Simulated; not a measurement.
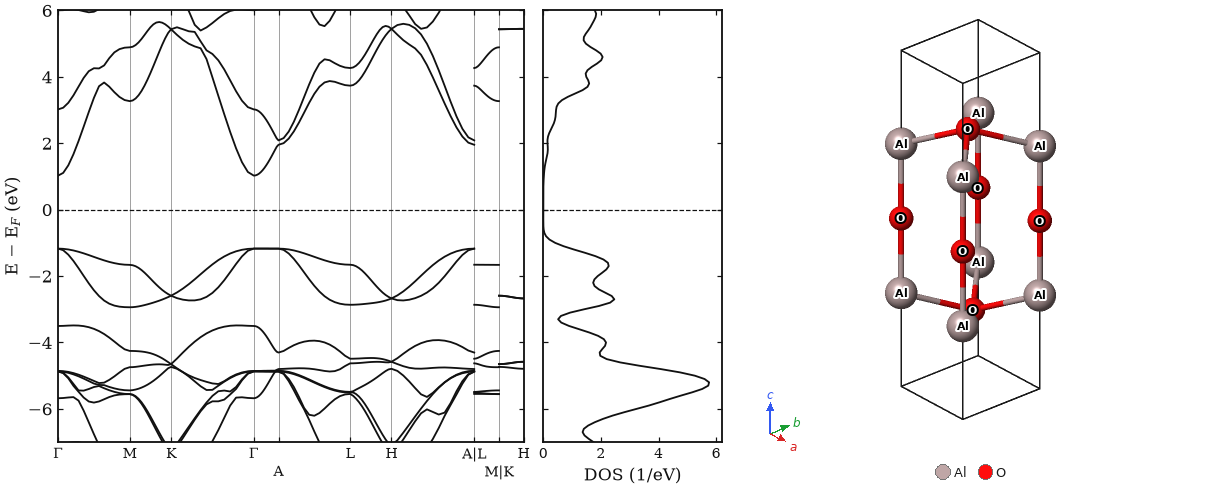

Band structure and density of states, beside the structure. Energies are counted from the Fermi level. The DOS curve is built from the levels of the k mesh with Gaussians 0.55 eV wide, which also blur the band edges; ripples of that width can come from the mesh.

Input of the run:

```yaml
crystal:
  lattice:
    - [3.017482544, 0.0, 0.0]
    - [-1.508741272, 2.6132165386, 0.0]
    - [0.0, 0.0, 7.5746360022]
  atoms:
    - { symbol: Al, position: [0.0, 0.0, 0.722049] }
    - { symbol: Al, position: [0.0, 0.0, 0.277951] }
    - { symbol: O, position: [0.0, 0.0, 0.5] }
    - { symbol: O, position: [0.6666666667, 0.3333333333, 0.800546] }
    - { symbol: O, position: [0.3333333333, 0.6666666667, 0.199454] }
hamiltonian:
  xc: lda
  pseudopotentials: { kind: paw }
kpoints:
  mp_grid: { grid: [10, 10, 4] }
  band_path:
    path:
      - [[0.0, 0.0, 0.0], [0.5, 0.0, 0.0], [0.3333333333, 0.3333333333, 0.0], [0.0, 0.0, 0.0], [0.0, 0.0, 0.5], [0.5, 0.0, 0.5], [0.3333333333, 0.3333333333, 0.5], [0.0, 0.0, 0.5]]
      - [[0.5, 0.0, 0.5], [0.5, 0.0, 0.0]]
      - [[0.3333333333, 0.3333333333, 0.0], [0.3333333333, 0.3333333333, 0.5]]
    npoints: 14
scf:
  occupations: { method: fermi_dirac, width: 0.05 }
  n_extra_bands: 12
output:
  forces: true
  stress: true
  eigenvalues: true
  fatbands: true
  write_density: true
  write_potential: true
  elf: true
  volumetric_format: npy
```

System: Al$_{2}$O$_{3}$, space group P-3m1 (No. 164), 5 atoms in the cell.

LDA, built-in PAW, no spin polarisation, no spin-orbit coupling, 10×10×4 k mesh, 420 eV cutoff.

**What does the band structure say about the gap?**

The bands leave a gap. The gap along this path is 2.20 eV and direct: both edges lie at Γ.

**What are the direct gaps at Γ, M and L?**

The direct gaps are 2.20 eV at Γ, 4.93 eV at M and 5.39 eV at L.

The PAW data sets were made with another functional. LDA, GGA and most meta-GGA functionals understate gaps. The cell is at −8 GPa in this functional. The usual form of Al2O3 is corundum.

Time and hardware: a run of the LDA band structure behind this (5 atoms in its input) took 7.2 s of wall time on one thread of Intel Xeon at 2.3 GHz, with a peak memory of 0.39 GiB. The command was `dft run input.yaml --threads 1 --pin off --max-ram 3584MiB --backend cpu --events-out ev --progress --plain --runs-dir out`. The host was shared, so the time is rough. The program was a development build.
